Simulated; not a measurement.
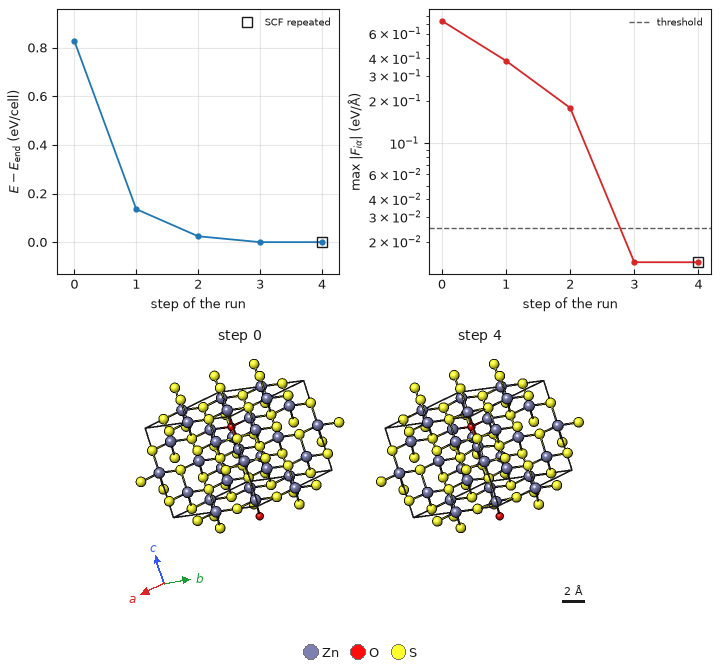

First and last geometry of a relaxation of a defect cell of composition Zn16S15O, with the history of the run. Style: ball-and-stick. Shown: the cell of the calculation (origin shifted), from a free direction.

Case: O on a S site (d), charge +0, atoms relaxed at the host's cell.

The calculation used DFT PBE, scalar-relativistic, plane waves, PAW.

Input file:
```yaml
crystal:
  lattice:
    - [-5.4423087469, -5.4423087469, 5.4423087469]
    - [5.4423087469, 5.4423087469, 5.4423087469]
    - [-5.4423087469, 5.4423087469, -5.4423087469]
  atoms:
    - { symbol: Zn, position: [0.25, 0.5, 0.25] }
    - { symbol: Zn, position: [0.5, 0.5, 0.0] }
    - { symbol: Zn, position: [0.25, 0.75, 0.0] }
    - { symbol: Zn, position: [0.75, 0.5, 0.75] }
    - { symbol: Zn, position: [0.5, 0.75, 0.75] }
    - { symbol: Zn, position: [0.25, 0.0, 0.75] }
    - { symbol: Zn, position: [0.0, 0.5, 0.5] }
    - { symbol: Zn, position: [0.75, 0.75, 0.5] }
    - { symbol: Zn, position: [0.5, 0.0, 0.5] }
    - { symbol: Zn, position: [0.25, 0.25, 0.5] }
    - { symbol: Zn, position: [0.0, 0.75, 0.25] }
    - { symbol: Zn, position: [0.75, 0.0, 0.25] }
    - { symbol: Zn, position: [0.5, 0.25, 0.25] }
    - { symbol: Zn, position: [0.0, 0.0, 0.0] }
    - { symbol: Zn, position: [0.75, 0.25, 0.0] }
    - { symbol: Zn, position: [0.0, 0.25, 0.75] }
    - { symbol: O, position: [0.0, 0.25, 0.0] }
    - { symbol: S, position: [0.25, 0.25, 0.75] }
    - { symbol: S, position: [0.0, 0.5, 0.75] }
    - { symbol: S, position: [0.5, 0.25, 0.5] }
    - { symbol: S, position: [0.25, 0.5, 0.5] }
    - { symbol: S, position: [0.0, 0.75, 0.5] }
    - { symbol: S, position: [0.75, 0.25, 0.25] }
    - { symbol: S, position: [0.5, 0.5, 0.25] }
    - { symbol: S, position: [0.25, 0.75, 0.25] }
    - { symbol: S, position: [0.0, 0.0, 0.25] }
    - { symbol: S, position: [0.75, 0.5, 0.0] }
    - { symbol: S, position: [0.5, 0.75, 0.0] }
    - { symbol: S, position: [0.25, 0.0, 0.0] }
    - { symbol: S, position: [0.75, 0.75, 0.75] }
    - { symbol: S, position: [0.5, 0.0, 0.75] }
    - { symbol: S, position: [0.75, 0.0, 0.5] }
  host:
    lattice:
      - [0.0, 2.7211543734, 2.7211543734]
      - [2.7211543734, 0.0, 2.7211543734]
      - [2.7211543734, 2.7211543734, 0.0]
    atoms:
      - { symbol: Zn, position: [0.0, 0.0, 0.0] }
      - { symbol: S, position: [0.25, 0.25, 0.25] }
basis:
  ecutwfc: 420
  xc_grid: 2
kpoints:
  mp_grid: { grid: [2, 2, 2], shift: [0.5, 0.5, 0.5] }
hamiltonian:
  xc: pbe
scf:
  occupations: { method: gaussian, width: 0.01 }
output:
  forces: true
  stress: false
  eigenvalues: true
  charged_corrections:
    defect_position: [0.0, 0.25, 0.0]
    epsilon: [[9.3732, 0.0, 0.0], [0.0, 9.3732, 0.0], [0.0, 0.0, 9.3732]]
  write_density: true
  write_potential: true
  elf: true
  volumetric_format: npy
relax:
  adjacent_minimum: "off"
  f_tol: 0.025
  max_steps: 45
```

Launched with:
```bash
dft run input.yaml --threads 4 --pin off --max-ram 10240MiB --backend cpu --events-out ev --progress --plain --runs-dir out
```

**What do the curves and the structures tell?**

It converged. After 3 accepted moves (4 points after the start) the energy has fallen by 0.827 eV per cell of the calculation. The largest force component goes from 0.74 to 0.014 eV/Å. 1 step only repeated the SCF at the same geometry. The largest moves, 0.26 Å, are those of Zn1, Zn14, Zn15 and Zn16. Zn15 goes along +a. By element the largest moves are Zn 0.26 Å, S 0.06 Å. O stays in place. The cell doesn't change. Some distances before and after: Zn14–O17 2.357 → 2.096 Å, Zn14–S26 2.357 → 2.400 Å, Zn10–S18 2.357 → 2.382 Å. Among the angles between lasting bonds that change: Zn6–S31–Zn15 109.5° → 114.9°, S23–Zn15–S27 109.5° → 104.1°, O17–Zn15–S23 109.5° → 114.4°.

```json
{"step": "0", "E − E(0), meV/atom": "0.00", "largest force component, eV/Å": "0.7382", "note": ""}
{"step": "1", "E − E(0), meV/atom": "-21.62", "largest force component, eV/Å": "0.3842", "note": ""}
{"step": "2", "E − E(0), meV/atom": "-25.10", "largest force component, eV/Å": "0.1780", "note": ""}
{"step": "3", "E − E(0), meV/atom": "-25.86", "largest force component, eV/Å": "0.0143", "note": ""}
{"step": "4", "E − E(0), meV/atom": "-25.86", "largest force component, eV/Å": "0.0143", "note": "same geometry, SCF repeated"}
```

Time and hardware: a run of the PBE relaxation behind this (32 atoms in its input) took 47 s of wall time on 4 threads of Intel Xeon Platinum 8488C (Sapphire Rapids), with a peak memory of 1.5 GiB. The machine was shared with other jobs. The program was a development build.
